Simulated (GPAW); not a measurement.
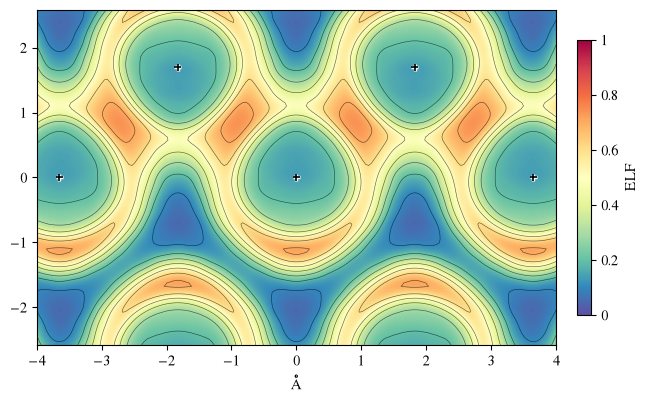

The ELF on a plane through atoms (crosses mark nuclei in the plane).

All numbers below come from Kohn-Sham DFT of a periodic cell, PBEsol, PAW data sets made by gpaw-setup for the functional (GPAW).

Candidates:
A. As, a = 3.65 Å, b = 11.00 Å, c = 4.47 Å, α = 90.00°, β = 90.00°, γ = 90.00°. Space group Cmce.
B. Ta, a = 4.22 Å, b = 4.22 Å, c = 4.22 Å, α = 90.00°, β = 90.00°, γ = 90.00°. Space group Fm-3m; computed pressure about −5 GPa in this cell.
C. InGaAs₂, a = 4.23 Å, b = 4.23 Å, c = 5.96 Å, α = 90.00°, β = 90.00°, γ = 90.00°. Space group P-4m2; a cell that goes back to a database of computed crystals (as listed there, or changed since), not necessarily the ambient phase; computed pressure about −2 GPa in this cell.

Which candidate gave the map?

Candidate A: As on the (010) plane of the conventional cell, which holds As. As–As (2.49 Å): the ELF peaks at about 0.75 between the atoms.

Run times: 3 timed runs behind this (PBEsol single point) took 13 s to 2.4 min of wall time each, on one thread of Arm Neoverse V2. The hosts were shared with other jobs.
